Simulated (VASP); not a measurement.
**Al: 7 runs along one coordinate**

System: Al (P6₃/mmc, 2 atoms in the cell).
Method: Kohn-Sham DFT of a periodic cell, PBEsol, VASP PAW PBE potentials, recommended, no spin polarisation (VASP 6.6.1).

The 7 runs differ only in the geometry, by an even scaling of the cell at fixed fractional positions. The structure derives from a Materials Project entry.

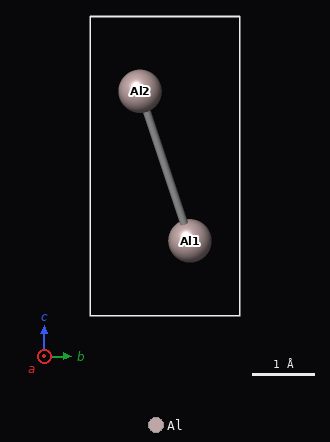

Figure 1. The structure of run 4 (ball-and-stick view of the cell of the calculation, along the a axis; atoms are numbered from 1 in the order of the input).

**INCAR of run 4**
```
SYSTEM = Al
  ALGO = Normal
  EDIFF = 1E-7
  ENCUT = 520
  GGA = PS
  ISIF = 2
  ISMEAR = -1
  LASPH = .True.
  LCHARG = .False.
  LREAL = .False.
  LWAVE = .False.
  NBANDS = 10
  NELM = 60
  PREC = Accurate
  SIGMA = 0.05
```

**KPOINTS of run 4**
```
k-points
0
Gamma
  11 11 6
  0 0 0
```

**POSCAR of run 4**
```
Al
1.0
    2.8124553515      0.0000000000      0.0000000000
   -1.4062276757      2.4356577814      0.0000000000
    0.0000000000      0.0000000000      4.8668500000
Al
2
Direct
    0.3333333333      0.6666666667      0.2500000000
    0.6666666667      0.3333333333      0.7500000000
```

Command:
```bash
cat potpaw_PBE.64/Al/POTCAR > POTCAR
mpirun -np 1 vasp_std > vasp.out
```

Lattice vectors (Å) and fractional positions of run 4:
```
   2.812455    0.000000    0.000000
  -1.406228    2.435658    0.000000
   0.000000    0.000000    4.866850
Al  0.333333  0.666667  0.250000
Al  0.666667  0.333333  0.750000
```

Run 2 differs from it as follows:
```diff
-    2.8124553515      0.0000000000      0.0000000000
-   -1.4062276757      2.4356577814      0.0000000000
-    0.0000000000      0.0000000000      4.8668500000
+    2.7744445386      0.0000000000      0.0000000000
+   -1.3872222692      2.4027394518      0.0000000000
+    0.0000000000      0.0000000000      4.8010736936
```

**Results, with one run withheld**

```csv
run,volume per atom (Å³),"free energy per atom, from the lowest run given (meV)",pressure (GPa)
1,15.669,8.68,4.00
2,16.003,?,?
3,16.336,0.00,0.29
4,16.669,1.04,−1.28
5,17.003,5.18,−2.69
6,17.336,12.10,−3.95
7,17.670,21.50,−5.08
```

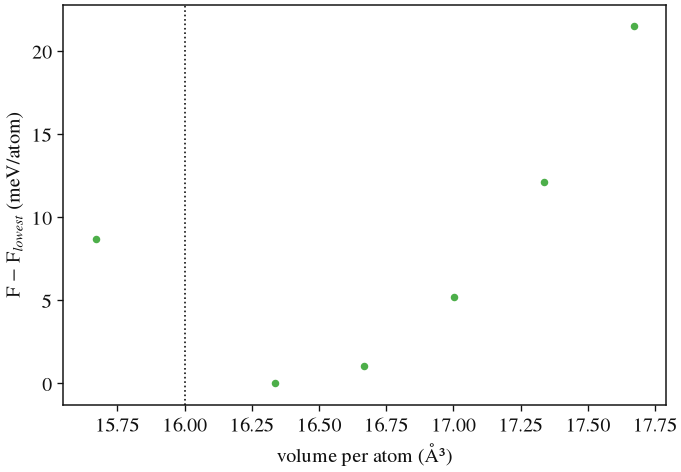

Figure 2. Free energy per atom of the runs given; the dotted line marks run 2.

Fit the runs given and predict run 2.

A cubic polynomial in V^(−2/3) (the Birch–Murnaghan form), fitted to the 6 runs given, misses them by at most 0.01 meV per atom. With x = V^(−2/3) − 0.15270 Å⁻², it reads F = 1.8639 − 1711.7 x + 3.7984e+05 x² + 5.3878e+05 x³ (meV per atom). At run 2 it gives 2.40 meV per atom, and the run itself gives 2.41. The slope of the fit gives a pressure −dF/dV of 2.05 GPa there, and the run prints 2.05 GPa. The fit has its minimum at 16.396 Å³ per atom, where V d²F/dV² gives 80 GPa. Cell shape and fractional positions are held, so this is the stiffness under even scaling; the relaxed bulk modulus wasn't computed.

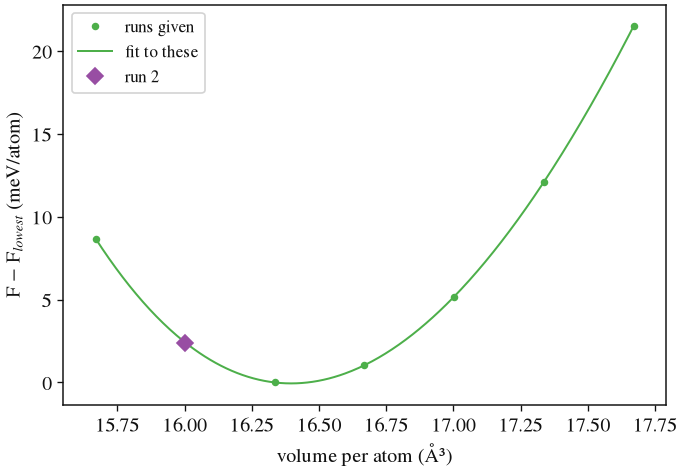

Figure 3. The fit and the withheld run.

**OSZICAR and lines of OUTCAR (run 2)**
```
N       E                     dE             d eps       ncg     rms          rms(c)
DAV:   1    -0.624553481875E+00   -0.62455E+00   -0.22467E+03  1280   0.468E+02
DAV:   2    -0.803373064648E+01   -0.74092E+01   -0.70438E+01  1700   0.552E+01
DAV:   3    -0.817974190688E+01   -0.14601E+00   -0.14500E+00  1686   0.623E+00
DAV:   4    -0.818033442092E+01   -0.59251E-03   -0.59238E-03  1524   0.446E-01
DAV:   5    -0.818033933268E+01   -0.49118E-05   -0.49123E-05  1524   0.415E-02    0.203E+00
DAV:   6    -0.814441572479E+01    0.35924E-01   -0.42410E-03  1464   0.309E-01    0.115E+00
DAV:   7    -0.812064294346E+01    0.23773E-01   -0.10581E-02  1372   0.471E-01    0.201E-01
DAV:   8    -0.812047128334E+01    0.17166E-03   -0.15103E-04  1828   0.682E-02    0.252E-02
DAV:   9    -0.812046960018E+01    0.16832E-05   -0.10914E-06  1538   0.595E-03    0.238E-03
DAV:  10    -0.812046898344E+01    0.61674E-06   -0.48055E-08  1184   0.105E-03    0.161E-03
DAV:  11    -0.812046898340E+01    0.37687E-10   -0.31717E-09   776   0.368E-04
   1 F= -.81204690E+01 E0= -.81183633E+01  d E =-.421142E-02
[... from OUTCAR:]
  free energy    TOTEN  =        -8.12046898 eV
  energy without entropy =       -8.11625757  energy(sigma->0) =       -8.11836328
 E-fermi :   8.2967     XC(G=0): -10.3683     alpha+bet :-15.3387
  free  energy   TOTEN  =        -8.1204689834 eV
  energy  without entropy=       -8.1162575683  energy(sigma->0) =       -8.11836328
```

Wall time of the runs with 2 atoms in the input: PBEsol equation of state (5 runs), 13 to 21 s each; PBEsol single point, 19 s. They ran on one MPI rank of AMD EPYC 7R13 (Zen 3). Each time covers all that its run computed. The hosts were shared, so the times are rough.
